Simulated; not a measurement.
## TiN: geometry relaxation

System: TiN (2 atoms in the cell).
Method: DFT PBE, scalar-relativistic, plane waves, PAW, no spin polarisation.

The structure was made by swapping elements on the sites of another compound; it need not be a known phase. It belongs to a series of runs on one base structure; here: Zr -> Ti on all its sites, cell and atoms relaxed.

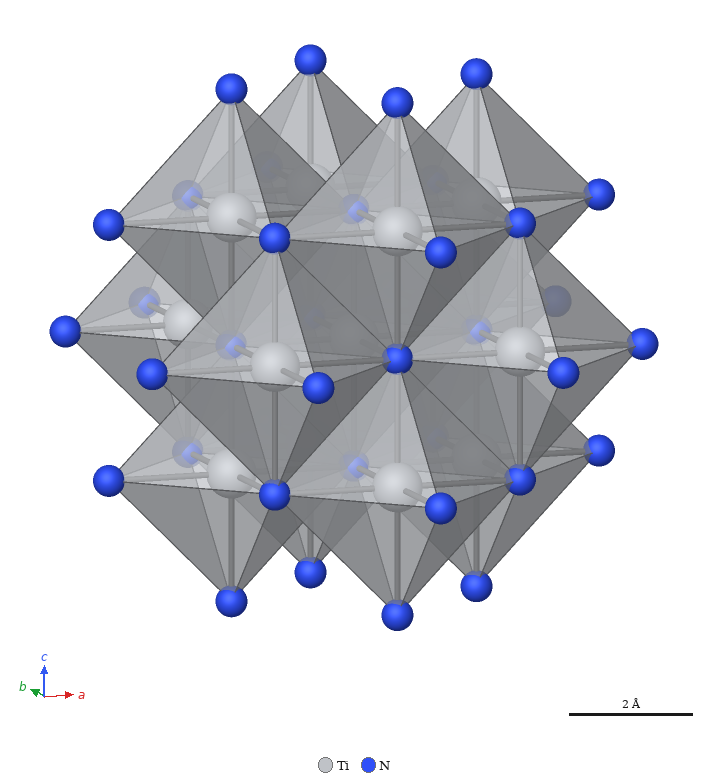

The input geometry (polyhedral view of the cell 4 times as large as that of the calculation, set on its symmetry axes, seen slightly off an axis; polyhedra are completed across the faces of the cell).

**Key numbers**

- outcome: converged
- space group (tolerance 0.01 Å): Fm-3m (225)
- electrons treated: 17
- free energy: −2887.1096 eV
- Fermi energy: 17.066 eV
- gap on the k-point mesh: none (metallic)
- pressure: −0.04 GPa
- final volume: 19.15 Å³
- largest force (length of the vector) at the end: under 0.001 eV/Å
- final cell: a = 3.003 Å, b = 3.003 Å, c = 3.003 Å, α = 60.00°, β = 60.00°, γ = 60.00°
- hardware: 1 thread of AMD EPYC (Zen 3), 32 GiB of memory available, shared host
- wall time: 8.6 s
- peak memory: 0.42 GiB

**Notes**

The cell holds an odd number of electrons but the run has no spin polarisation.

**Input file**
```yaml
crystal:
  lattice:
    - [0.0, 2.1239028606, 2.1239028606]
    - [2.1239028606, 0.0, 2.1239028606]
    - [2.1239028606, 2.1239028606, 0.0]
  atoms:
    - { symbol: Ti, position: [0.5, 0.5, 0.5] }
    - { symbol: "N", position: [0.0, 0.0, 0.0] }
basis:
  ecutwfc: 420
kpoints:
  mp_grid: { grid: [18, 18, 18] }
hamiltonian:
  xc: pbe
scf:
  occupations: { method: gaussian, width: 0.1 }
output:
  forces: true
  stress: true
  eigenvalues: true
relax:
  adjacent_minimum: "off"
  f_tol: 0.01
  max_steps: 60
  cell: { stress_tol: 0.1 }
```

Launched with:
```bash
dft run input.yaml --threads 1 --pin off --max-ram 2560MiB --backend cpu --events-out ev --progress --plain --runs-dir out
```

**Log**
```
Engine: dft, x86_64-unknown-linux-gnu
Pseudopotentials: kind: paw
Pseudopotential: Ti, paw, valence charge 12, recommended cutoff 420 eV (normal), Ti.paw
Pseudopotential: N, paw, valence charge 5, recommended cutoff 420 eV (normal), N.paw
Functional definition: PBE
  parameter kappa = 0.804
  parameter beta = 0.06672455060314922
  exchange = pbe_x(kappa = kappa, mu = beta*pi^2/3)
  correlation = pbe_c(beta = beta)
Crystal: 2 atoms, lattice volume = 19.162 Å³
Basis set: ecut = 420 eV, 339 PW (Γ), exchange–correlation on 48×48×48 points (8 copies of the dense FFT grid, shifted against one another)
Bands: 13, of which v1, the nominal top of the filled ones, is band 9 counted from 1 (8 counted from 0)
Symmetry: 48 space group operations
Space group: Fm-3m (ITA 225), of the structure as read, at distance tolerance 2.7e-5 Å
k-points: 195 of 5832
Non-local potential: Ti, projectors of the file, l = 0: 3, l = 1: 2, l = 2: 3, l = 3: 1
Non-local potential: N, projectors of the file, l = 0: 2, l = 1: 2, l = 2: 1
PAW form: soft (Blöchl's): semilocal exchange-correlation on the pseudo side does not see the compensation charge
PAW one-centre angular grid: Ti, 590 points (default); XC on 64 Gauss nodes
PAW one-centre angular grid: N, 110 points (default); XC on 64 Gauss nodes
Initial density: superposition of atomic densities (neutral atoms: chi_scale 0, normalization atom), corrected by the library's trained network
Initial wavefunctions: pseudopotential atomic-orbital guess
Functional: x = pbe(κ = 0.804, μ = 0.2195149727645171), c = pbe(β = 0.06672455060314922)
SCF iter   1: F=—  HF=-2887.109890 eV  |F-HF|=—  |Δ(HF+E_count)|=         —  Δρ=1.76e-3  dr2=3.87e-4  ethr=1.77e-3  ⟨swp⟩=4.4  Hψ=12312  notcnv=0
preconditioner: auto → none  [metal: Δε(μ)=0.037 eV  Ē_g=9.570 eV  σ=0.100 eV  W_gap=0.20  n_scr=8 (ndim 8)  ℏωp=25.4 eV  f_vac=0.000  D(μ)=0.86/eV (n_scr^D=8)  sad-step TF]
SCF iter   2: F=—  HF=-2887.109530 eV  |F-HF|=—  |Δ(HF+E_count)|=   3.60e-4  Δρ=1.06e-3  dr2=1.62e-4  ethr=2.27e-6  ⟨swp⟩=1.3  Hψ=4229  notcnv=0
SCF iter   3: F=—  HF=-2887.109561 eV  |F-HF|=—  |Δ(HF+E_count)|=   3.19e-5  Δρ=1.18e-4  dr2=3.15e-6  ethr=9.52e-7  ⟨swp⟩=2.8  Hψ=3827  notcnv=0
SCF iter   4: F=—  HF=-2887.109565 eV  |F-HF|=—  |Δ(HF+E_count)|=   3.27e-6  Δρ=1.77e-5  dr2=1.82e-8  ethr=1.85e-8  ⟨swp⟩=2.5  Hψ=3342  notcnv=0
iter 5 did not close the SCF: its close was put off for the readings that it lacked (scf_convergence_deferred on its scf_iter line)
SCF iter   5: F=-2887.109565 eV  HF=-2887.109565 eV  |F-HF|=6.22e-10  |Δ(HF+E_count)|=   3.21e-8  Δρ=2.62e-6  dr2=8.00e-10  ethr=1.07e-10  ⟨swp⟩=2.1  Hψ=3356  notcnv=0
SCF iter   6: F=-2887.109565 eV  HF=-2887.109565 eV  |F-HF|=2.64e-11  |Δ(HF+E_count)|=  2.74e-10  Δρ=6.91e-7  dr2=4.79e-11  ethr=4.71e-12  ⟨swp⟩=1.8  Hψ=8192  notcnv=0
SCF 1 converged in 6 iterations: F = -2887.109565 eV  dr2 = 4.79e-11
  greatest PAW one-centre occupation: 0.999 electrons in one spin orbital (limit 2), on the Ti atom at site 0 (counted from 0), in its partial waves of l = 0
relax step   1: F+E_penalty+E_count = -2887.10956472 eV  Δ(F+E_penalty+E_count) = +0.000e0 eV  max|allowed force component| = 1.860e-29 eV/Å  Δτ_max = 0.0000 Å  P = -0.177 GPa  Ω = 19.162 Å³  (6 SCF iters, dr2 threshold 1.00e-7 eV, accepted)
Crystal: 2 atoms, lattice volume = 19.152 Å³
Initial density: handed on by an earlier stage of this run
Initial wavefunctions: those handed on with the density
iter 1 solved again at ethr=1.36e-8 eV; its pass at ethr=3.10e-3 eV (dr2=2.31e-6 eV) is discarded
SCF iter   1: F=—  HF=-2887.109599 eV  |F-HF|=—  |Δ(HF+E_count)|=         —  Δρ=1.04e-4  dr2=2.34e-6  ethr=1.36e-8  ⟨swp⟩=1.0  Hψ=12306  notcnv=0
preconditioner: auto → none  [metal: Δε(μ)=0.034 eV  Ē_g=9.587 eV  σ=0.100 eV  W_gap=0.19  n_scr=8 (ndim 8)  ℏωp=25.5 eV  f_vac=0.000  D(μ)=0.86/eV (n_scr^D=8)]
SCF iter   2: F=—  HF=-2887.109601 eV  |F-HF|=—  |Δ(HF+E_count)|=   2.27e-6  Δρ=3.97e-5  dr2=3.85e-7  ethr=1.36e-8  ⟨swp⟩=1.4  Hψ=2835  notcnv=0
iter 3 did not close the SCF: its close was put off for the readings that it lacked (scf_convergence_deferred on its scf_iter line)
SCF iter   3: F=-2887.109601 eV  HF=-2887.109601 eV  |F-HF|=8.98e-9  |Δ(HF+E_count)|=   7.15e-8  Δρ=6.76e-6  dr2=1.13e-8  ethr=2.27e-9  ⟨swp⟩=1.5  Hψ=2662  notcnv=0
iter 4 did not close the SCF: its close was put off for the readings that it lacked (scf_convergence_deferred on its scf_iter line)
SCF iter   4: F=-2887.109601 eV  HF=-2887.109601 eV  |F-HF|=9.09e-12  |Δ(HF+E_count)|=   1.38e-9  Δρ=1.34e-6  dr2=1.28e-10  ethr=6.66e-11  ⟨swp⟩=2.3  Hψ=3157  notcnv=0
iter 5 did not close the SCF: its close was put off for the readings that it lacked (scf_convergence_deferred on its scf_iter line)
SCF iter   5: F=-2887.109601 eV  HF=-2887.109601 eV  |F-HF|=1.36e-12  |Δ(HF+E_count)|=  2.68e-11  Δρ=1.32e-7  dr2=2.88e-12  ethr=1.00e-12  ⟨swp⟩=2.4  Hψ=3801  notcnv=0
SCF iter   6: F=-2887.109601 eV  HF=-2887.109601 eV  |F-HF|=4.55e-13  |Δ(HF+E_count)|=    0.00e0  Δρ=2.23e-8  dr2=7.42e-14  ethr=1.00e-12  ⟨swp⟩=1.0  Hψ=5850  notcnv=0
SCF 2 converged in 6 iterations: F = -2887.109601 eV  dr2 = 7.42e-14
relax step   2: F+E_penalty+E_count = -2887.10960074 eV  Δ(F+E_penalty+E_count) = -3.602e-5 eV  max|allowed force component| = 1.660e-29 eV/Å  Δτ_max = 0.0000 Å  P = -0.034 GPa  Ω = 19.152 Å³  energy of the carried Pulay correction = +2.961e-5 eV  (6 SCF iters, dr2 threshold 7.82e-8 eV, accepted)
Initial wavefunctions: pseudopotential atomic-orbital guess (no wavefunctions were taken with the density)
iter 1 solved again at ethr=2.87e-9 eV; its pass at ethr=3.10e-3 eV (dr2=4.87e-7 eV) is discarded
SCF iter   1: F=—  HF=-2887.109563 eV  |F-HF|=—  |Δ(HF+E_count)|=         —  Δρ=3.64e-6  dr2=4.94e-10  ethr=2.87e-9  ⟨swp⟩=2.9  Hψ=19119  notcnv=0
preconditioner: auto → none  [metal: Δε(μ)=0.034 eV  Ē_g=9.586 eV  σ=0.100 eV  W_gap=0.19  n_scr=8 (ndim 8)  ℏωp=25.5 eV  f_vac=0.000  D(μ)=0.86/eV (n_scr^D=8)]
iter 2 did not close the SCF: its close was put off for the readings that it lacked (scf_convergence_deferred on its scf_iter line)
SCF iter   2: F=-2887.109566 eV  HF=-2887.109566 eV  |F-HF|=1.89e-10  |Δ(HF+E_count)|=   2.67e-6  Δρ=1.66e-6  dr2=6.55e-11  ethr=2.91e-12  ⟨swp⟩=2.0  Hψ=4191  notcnv=0
iter 3 did not close the SCF: its close was put off for the readings that it lacked (scf_convergence_deferred on its scf_iter line)
SCF iter   3: F=-2887.109566 eV  HF=-2887.109566 eV  |F-HF|=7.73e-12  |Δ(HF+E_count)|=  1.97e-10  Δρ=3.44e-7  dr2=3.50e-12  ethr=1.00e-12  ⟨swp⟩=2.0  Hψ=3475  notcnv=0
iter 4 did not close the SCF: its close was put off for the readings that it lacked (scf_convergence_deferred on its scf_iter line)
SCF iter   4: F=-2887.109566 eV  HF=-2887.109566 eV  |F-HF|=4.55e-13  |Δ(HF+E_count)|=  9.09e-12  Δρ=5.16e-8  dr2=9.12e-14  ethr=1.00e-12  ⟨swp⟩=1.0  Hψ=2535  notcnv=0
iter 5 did not close the SCF: its close was put off for the readings that it lacked (scf_convergence_deferred on its scf_iter line)
SCF iter   5: F=-2887.109566 eV  HF=-2887.109566 eV  |F-HF|=1.36e-12  |Δ(HF+E_count)|=  9.09e-13  Δρ=8.17e-9  dr2=4.92e-15  ethr=1.00e-12  ⟨swp⟩=1.0  Hψ=2535  notcnv=0
SCF iter   6: F=-2887.109566 eV  HF=-2887.109566 eV  |F-HF|=4.55e-13  |Δ(HF+E_count)|=  2.27e-12  Δρ=1.22e-9  dr2=1.75e-16  ethr=1.00e-12  ⟨swp⟩=1.0  Hψ=5850  notcnv=0
SCF 3 converged in 6 iterations: F = -2887.109566 eV  dr2 = 1.75e-16
relax step   3: F+E_penalty+E_count = -2887.10956591 eV  Δ(F+E_penalty+E_count) = +3.482e-5 eV  max|allowed force component| = 4.667e-30 eV/Å  Δτ_max = 0.0000 Å  P = -0.037 GPa  Ω = 19.152 Å³  stress off target by 3.66e-2 GPa  SCF on the basis re-selected at this cell (its energy is not comparable with the rows above)  (6 SCF iters)
```

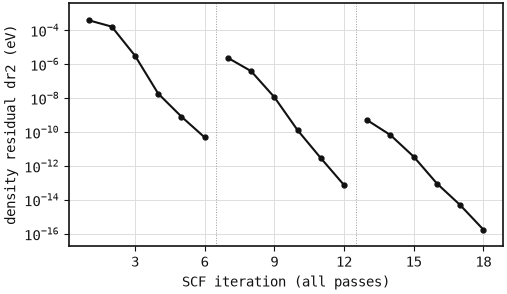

Convergence of the self-consistent field: density residual dr2 against the SCF iteration. The dotted lines part the SCF passes of the relaxation: geometry steps, rejected trials and re-solves on a re-selected basis. The passes take 6, 6 and 6 iterations.

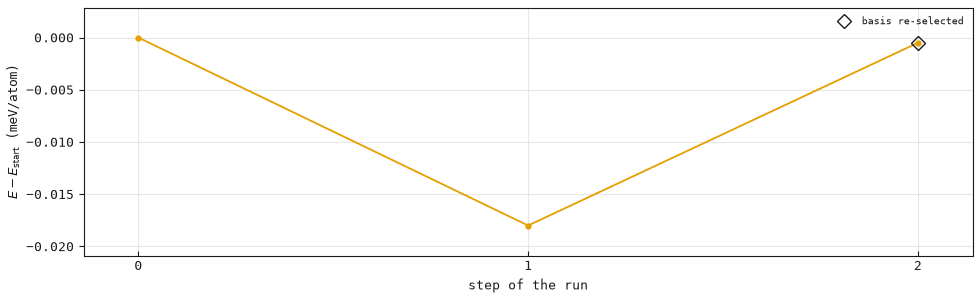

Progress of the relaxation, step by step (the first geometry is step 0 here and step 1 in the log). The atoms keep their places (all moves are under 0.005 Å). The cell stays as it was. The space group stays Fm-3m (No. 225). Over 1 geometry step the energy falls by next to nothing (0.0 meV per atom). All forces vanish by symmetry, so only the cell relaxes. The pressure goes from −0.18 to −0.04 GPa. A last SCF at the same geometry on a re-selected plane-wave basis shifts the energy by +0.0 meV per atom.

```
basis re-selected at this cell: Δ(F+E_penalty+E_count) = +3.482e-5 eV, ΔP = -0.002 GPa vs the last step (what re-selecting the basis moved, of the pressure what is left beyond the Pulay correction that the steps carried, after the strain that the cell walked since its last selection, with what the two solves' SCF thresholds leave and, on support functions, any second-order correction that the steps lacked; it is no measure of the basis error at this ecutwfc). This SCF's stress stands 3.66e-2 GPa from its target on what of the cell is left free (relax.cell.stress_tol is 1.00e-1 GPa) and its largest allowed force component is 4.67e-30 eV/Å (relax.f_tol is 1.00e-2 eV/Å): within both
SCF converged after 6 iterations
Free energy (F): -2887.109566 eV
Harris-Foulkes:  -2887.109566 eV  (|F-HF|=4.55e-13)
Internal energy: -2887.105285 eV  (E = F + TS)
E sigma→0 (E₀):  -2887.107426 eV
Entropy (-TS):   -0.004281 eV (-2.140 meV/atom)
Fermi energy:    17.065878 eV
--- Per-component energies (eV) ---
  E_band       = -93.129261
  E_kinetic    = 406.331605
  E_local      = -790.709742  (includes V_loc(G=0)·N_el)
  E_nonlocal   = 51.266418
  E_hartree    = 315.001299
  E_xc         = -159.769672
  E_vxc        = -201.408075  (∫ρ·V_xc dr)
  E_paw        = -1174.001712  (= ΣΔE_a)
  E_vpaw       = -188.612282  (= ΣTr[D̂ρ^β])
  E_aug_tail   = 0.000217  (compensation charges beyond the density's cutoff)
  E_ewald      = -1535.223699
  E_smearing   = -0.004281  (= −TS)
  E_closure    = 0.000000  (closes the sum)
  Σ components = -2887.109566   (vs F -2887.109566, Δ=0.00e0)
--- Forces (eV/Å), atoms counted from 1 ---
  atom   1  Ti     0.00000000    -0.00000000    -0.00000000
  atom   2  N     -0.00000000     0.00000000     0.00000000
  max |Σ_I F_I| component: 7.49e-30 eV/Å
--- Stress (GPa, compression-positive) ---
       -0.036587      -0.000000      -0.000000
       -0.000000      -0.036587      -0.000000
       -0.000000      -0.000000      -0.036587
  P = ⅓ Tr σ = -0.0366 GPa (-0.366 kbar)
--- Band table (eV; the first three rows and the last of 195) ---
  k-point 0: bands = ["-40.7781", "-16.7683", "-16.7683", "-16.7683", "-0.0330", "15.0171", "15.0171", "15.0171", "16.4542", "16.4542", "16.4542", "17.6461", "17.6461"]
  k-point 1: bands = ["-40.7753", "-16.7886", "-16.7700", "-16.7700", "0.0272", "14.6538", "14.7474", "14.7474", "16.5485", "16.5485", "16.6435", "17.9214", "17.9214"]
  k-point 2: bands = ["-40.7670", "-16.8465", "-16.7748", "-16.7748", "0.2035", "13.8732", "14.1851", "14.1851", "16.7491", "16.7491", "16.9622", "18.5765", "18.5765"]
  k-point 194: bands = ["-40.6512", "-17.1638", "-17.1072", "-16.9914", "1.8226", "11.4886", "11.7237", "11.7589", "17.5770", "18.3392", "19.4436", "20.1422", "20.9112"]
--- Relaxed structure (2 steps of the walk, 2 accepted, 1 SCFs on fresh bases) ---
  F+E_penalty+E_count = -2887.10956591 eV   max|allowed force component| = 4.667e-30 eV/Å   (the final SCF, on the basis selected at the relaxed cell)
  cell:  # Å, volume = 19.1520 Å³
    - [3.8215290246716924e-35, 2.1235435778627583, 2.1235435778627583]
    - [2.1235435778627583, -1.528611609868677e-34, 2.1235435778627583]
    - [2.1235435778627583, 2.1235435778627583, -1.1464587074015077e-34]
  atoms:
    - { symbol: Ti, position: [0.5, 0.5, 0.5] }
    - { symbol: N, position: [6.641514765831871e-38, -1.4020975616756174e-37, -8.117406936016733e-38] }
```

**Trajectory as extended XYZ (Å, eV, eV/Å), 3 frames, from step=1 to step=3**
```
2
Lattice="0.0000 2.1239 2.1239 2.1239 0.0000 2.1239 2.1239 2.1239 0.0000" Properties=species:S:1:pos:R:3:forces:R:3 step=1 energy=-2887.10957 pressure_GPa=-0.18
Ti    2.1239    2.1239    2.1239    0.0000   0.0000   0.0000
N     0.0000    0.0000    0.0000    0.0000   0.0000   0.0000
2
Lattice="0.0000 2.1235 2.1235 2.1235 0.0000 2.1235 2.1235 2.1235 0.0000" Properties=species:S:1:pos:R:3:forces:R:3 step=2 energy=-2887.10960 pressure_GPa=-0.03
Ti    2.1235    2.1235    2.1235    0.0000   0.0000   0.0000
N     0.0000    0.0000    0.0000    0.0000   0.0000   0.0000
2
Lattice="0.0000 2.1235 2.1235 2.1235 0.0000 2.1235 2.1235 2.1235 0.0000" Properties=species:S:1:pos:R:3:forces:R:3 step=3 energy=-2887.10957 pressure_GPa=-0.04
Ti    2.1235    2.1235    2.1235    0.0000   0.0000   0.0000
N     0.0000    0.0000    0.0000    0.0000   0.0000   0.0000
```
